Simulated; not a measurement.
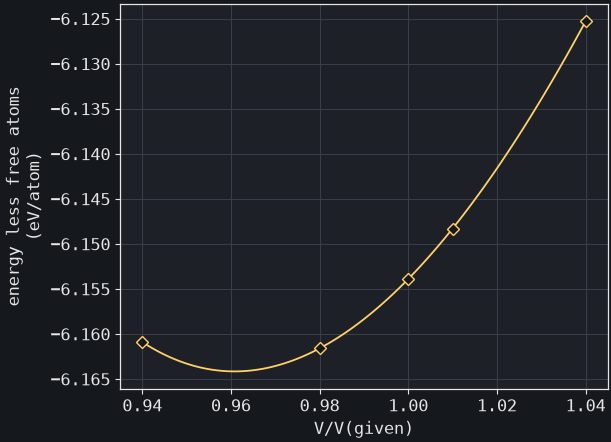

The figure shows the energy less free atoms against V/V(given).

Computed with an electronic-structure code: periodic Kohn-Sham DFT of a crystal at fixed atoms, scaled to the stated factor times the given cell; pressure positive in compression, energy less spherical unpolarised free atoms. Level: LDA.

For which of these solids was it computed?
A. HfO₂, Fm-3m (No. 225), 11.2 Å³/atom
B. ZrBr, R-3m (No. 166), 24.9 Å³/atom
C. Al₂Pt, Fm-3m (No. 225), 17.2 Å³/atom

B, ZrBr: energy less free atoms from −6.1616 eV/atom to −6.1253 eV/atom, V0 23.89 Å³/atom, B0 89.3 GPa. The others give: Al₂Pt, energy less free atoms from −6.2156 eV/atom to −6.1632 eV/atom; HfO₂, energy less free atoms from −10.1096 eV/atom to −10.0137 eV/atom.

For Al₂Pt, limits of the calculation: no spin-orbit coupling on heavy atoms.

For HfO₂, limits of the calculation: no spin-orbit coupling on heavy atoms; the volumes run don't bracket the minimum of the energy, so any equilibrium value is extrapolated.

For ZrBr, limits of the calculation: the atomic fractions, and in a volume scan the shape, are frozen while scaling, which makes layered, chain and framework solids too stiff.

Run times: 13 timed runs behind this (inputs of 3 to 4 atoms) needed 9 s to 2 min of wall time each (median 10 s), on one thread of AMD EPYC 9R45 (Zen 5) or Intel Xeon 6975P-C (Granite Rapids). The hosts were shared with other jobs. The program was a development build.
